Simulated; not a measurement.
**Single-point calculation, with input and output: NbN**

The run: single-point calculation of NbN (P-6m2, 2 atoms in the cell). Method and program: DFT revPBE, scalar-relativistic, plane waves, PAW, no spin polarisation.

The structure derives from a Materials Project entry. It belongs to a series of runs on one base structure; here: as before, with the keys of group disp set back to the reference's. Figures and captions count atoms from 1; the log counts them from 0 in places.

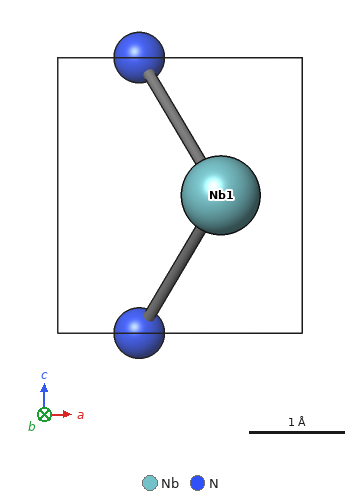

The input geometry (ball-and-stick view of the cell of the calculation, along the b axis; atoms are numbered from 1 in the order of the input). Near neighbours in the crystal (not all of them lie inside the picture): Nb has 6 N at 2.25 Å and 8 Nb at 2.90 to 2.97 Å; N has 6 Nb at 2.25 Å.

## Summary

```json
{"quantity": "outcome", "value": "converged"}
{"quantity": "space group (tolerance 0.01 Å)", "value": "P-6m2 (187)"}
{"quantity": "electrons treated", "value": "18"}
{"quantity": "free energy", "value": "−4944.4819 eV"}
{"quantity": "Fermi energy", "value": "18.741 eV"}
{"quantity": "gap on the k-point mesh", "value": "none (metallic)"}
{"quantity": "pressure", "value": "−1.14 GPa"}
{"quantity": "largest force (length of the vector)", "value": "under 0.001 eV/Å"}
{"quantity": "hardware", "value": "1 thread of an x86-64 CPU, shared host"}
{"quantity": "wall time", "value": "3 s"}
{"quantity": "peak memory", "value": "0.29 GiB"}
```

## Input
```yaml
crystal:
  lattice:
    - [2.9720477118, 0.0, 0.0]
    - [-1.4860238559, 2.5738688197, 0.0]
    - [0.0, 0.0, 2.89967487]
  atoms:
    - { symbol: Nb, position: [0.6666666667, 0.3333333333, 0.5] }
    - { symbol: "N", position: [0.3333333333, 0.6666666667, 0.0] }
basis:
  ecutwfc: 420
kpoints:
  mp_grid: { grid: [6, 6, 6] }
hamiltonian:
  xc: revpbe
scf:
  occupations: { method: gaussian, width: 0.1 }
  max_iter: 52
output:
  forces: true
  stress: true
  eigenvalues: true
```

Launch command:
```bash
dft run input.yaml --threads 1 --pin off --max-ram 1331MiB --backend cpu --events-out ev --progress --plain --runs-dir out
```

## Output
```
Engine: dft, x86_64-unknown-linux-gnu
Pseudopotentials: kind: paw
Pseudopotential: Nb, paw, valence charge 13, recommended cutoff 420 eV (normal), Nb.paw
Pseudopotential: N, paw, valence charge 5, recommended cutoff 420 eV (normal), N.paw
Functional definition: revPBE
  parameter kappa = 1.245
  parameter beta = 0.06672455060314922
  exchange = pbe_x(kappa = kappa, mu = beta*pi^2/3)
  correlation = pbe_c(beta = beta)
Crystal: 2 atoms, lattice volume = 22.182 Å³
Basis set: ecut = 420 eV, 405 PW (Γ), exchange–correlation on 40×40×40 points (8 copies of the dense FFT grid, shifted against one another)
Bands: 13, of which v1, the nominal top of the filled ones, is band 9 counted from 1 (8 counted from 0)
Symmetry: 12 space group operations
Space group: P-6m2 (ITA 187), of the structure as read, at distance tolerance 2.8e-5 Å
k-points: 28 of 216 (time reversal used)
Non-local potential: Nb, projectors of the file, l = 0: 3, l = 1: 2, l = 2: 2, l = 3: 1
Non-local potential: N, projectors of the file, l = 0: 2, l = 1: 2, l = 2: 1
PAW form: soft (Blöchl's): semilocal exchange-correlation on the pseudo side does not see the compensation charge
PAW frozen core: Nb, regenerated for the run's functional, and the local potential with it (the file was generated under x = pbe(κ = 0.804, μ = 0.2195149727645171), c = pbe(β = 0.06672455060314922))
PAW frozen core: N, regenerated for the run's functional, and the local potential with it (the file was generated under x = pbe(κ = 0.804, μ = 0.2195149727645171), c = pbe(β = 0.06672455060314922))
PAW one-centre angular grid: Nb, 590 points (default); XC on 64 Gauss nodes
PAW one-centre angular grid: N, 110 points (default); XC on 64 Gauss nodes
Initial density: superposition of atomic densities (neutral atoms: chi_scale 0, normalization atom), corrected by the library's trained network
Initial wavefunctions: pseudopotential atomic-orbital guess
Functional: x = revpbe(κ = 1.245, μ = 0.2195149727645171), c = pbe(β = 0.06672455060314922)
SCF iter   1: F=—  HF=-4944.479163 eV  |F-HF|=—  |Δ(HF+E_count)|=         —  Δρ=7.60e-3  dr2=4.04e-3  ethr=1.77e-3  ⟨swp⟩=5.1  Hψ=1797  notcnv=0
preconditioner: auto → none  [metal: Δε(μ)=0.036 eV  Ē_g=9.804 eV  σ=0.100 eV  W_gap=0.20  n_scr=8 (ndim 8)  ℏωp=24.9 eV  f_vac=0.000  D(μ)=0.39/eV (n_scr^D=0)  sad-step TF]
SCF iter   2: F=—  HF=-4944.480919 eV  |F-HF|=—  |Δ(HF+E_count)|=   1.76e-3  Δρ=4.48e-3  dr2=1.66e-3  ethr=2.24e-5  ⟨swp⟩=2.0  Hψ=670  notcnv=0
SCF iter   3: F=—  HF=-4944.481913 eV  |F-HF|=—  |Δ(HF+E_count)|=   9.94e-4  Δρ=4.95e-4  dr2=3.14e-5  ethr=9.21e-6  ⟨swp⟩=2.0  Hψ=512  notcnv=0
SCF iter   4: F=—  HF=-4944.481908 eV  |F-HF|=—  |Δ(HF+E_count)|=   5.12e-6  Δρ=9.46e-5  dr2=8.06e-7  ethr=1.74e-7  ⟨swp⟩=2.0  Hψ=601  notcnv=0
iter 5 did not close the SCF: its close was put off for the readings that it lacked (scf_convergence_deferred on its scf_iter line)
SCF iter   5: F=-4944.481909 eV  HF=-4944.481909 eV  |F-HF|=1.78e-8  |Δ(HF+E_count)|=   8.16e-7  Δρ=1.78e-5  dr2=4.21e-8  ethr=4.48e-9  ⟨swp⟩=2.0  Hψ=497  notcnv=0
SCF iter   6: F=-4944.481909 eV  HF=-4944.481909 eV  |F-HF|=2.43e-10  |Δ(HF+E_count)|=   2.96e-8  Δρ=4.40e-6  dr2=2.74e-9  ethr=2.34e-10  ⟨swp⟩=2.0  Hψ=1266  notcnv=0
SCF 1 converged in 6 iterations: F = -4944.481909 eV  dr2 = 2.74e-9
  greatest PAW one-centre occupation: 0.999 electrons in one spin orbital (limit 2), on the Nb atom at site 0 (counted from 0), in its partial waves of l = 0
```

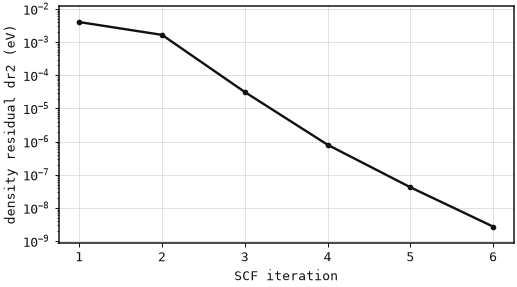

Convergence of the self-consistent field: density residual dr2 against the SCF iteration. The residual falls at every step.

```
SCF converged after 6 iterations
Free energy (F): -4944.481909 eV
Harris-Foulkes:  -4944.481909 eV  (|F-HF|=2.43e-10)
Internal energy: -4944.479918 eV  (E = F + TS)
E sigma→0 (E₀):  -4944.480914 eV
Entropy (-TS):   -0.001991 eV (-0.995 meV/atom)
Fermi energy:    18.741174 eV
--- Per-component energies (eV) ---
  E_band       = -27.912065
  E_kinetic    = 525.677915
  E_local      = -763.546060  (includes V_loc(G=0)·N_el)
  E_nonlocal   = 161.722161
  E_hartree    = 231.708983
  E_xc         = -236.942365
  E_vxc        = -290.878873  (∫ρ·V_xc dr)
  E_paw        = -3205.259991  (= ΣΔE_a)
  E_vpaw       = -124.304030  (= ΣTr[D̂ρ^β])
  E_aug_tail   = 0.000098  (compensation charges beyond the density's cutoff)
  E_ewald      = -1657.764917
  E_core_change = -0.075742  (= ΣΔE_core)
  E_smearing   = -0.001991  (= −TS)
  E_closure    = -0.000000  (closes the sum)
  Σ components = -4944.481909   (vs F -4944.481909, Δ=0.00e0)
--- Forces (eV/Å), atoms counted from 1 ---
  atom   1  Nb     0.00000000     0.00000000     0.00000000
  atom   2  N      0.00000000    -0.00000000     0.00000000
  max |Σ_I F_I| component: 2.96e-16 eV/Å
--- Stress (GPa, compression-positive) ---
       -0.576278       0.000000      -0.000000
       -0.000000      -0.576278      -0.000000
       -0.000000      -0.000000      -2.271406
  P = ⅓ Tr σ = -1.1413 GPa (-11.413 kbar)
--- Band table (eV; the first three rows and the last of 28) ---
  k-point 0: bands = ["-36.9199", "-12.6714", "-12.4518", "-12.4518", "2.0827", "14.5226", "14.5226", "14.9276", "16.3085", "21.7409", "21.7409", "21.9147", "21.9242"]
  k-point 1: bands = ["-36.8946", "-12.9437", "-12.4295", "-12.4295", "2.5541", "13.7714", "14.7217", "14.7217", "17.3332", "19.9703", "19.9703", "22.6724", "22.8285"]
  k-point 2: bands = ["-36.8437", "-13.4547", "-12.3845", "-12.3845", "3.5882", "11.8623", "15.1159", "15.1159", "18.6836", "18.6836", "19.5351", "22.2111", "22.2111"]
  k-point 27: bands = ["-36.6625", "-13.3507", "-13.0825", "-13.0059", "3.4986", "11.1428", "12.8139", "15.4528", "18.3874", "22.2168", "22.7548", "24.3371", "25.4510"]
```

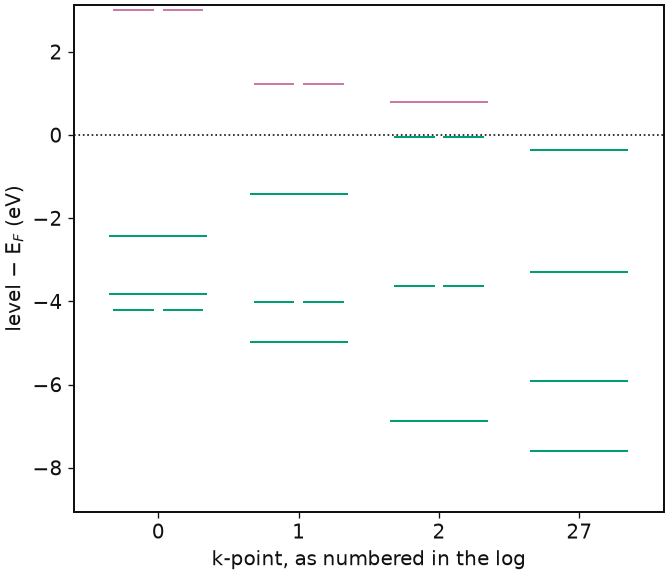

Kohn–Sham levels near the Fermi level (dotted) at the few k-points that the log prints; levels within 0.02 eV of each other stand side by side. The system is metallic on the full mesh.
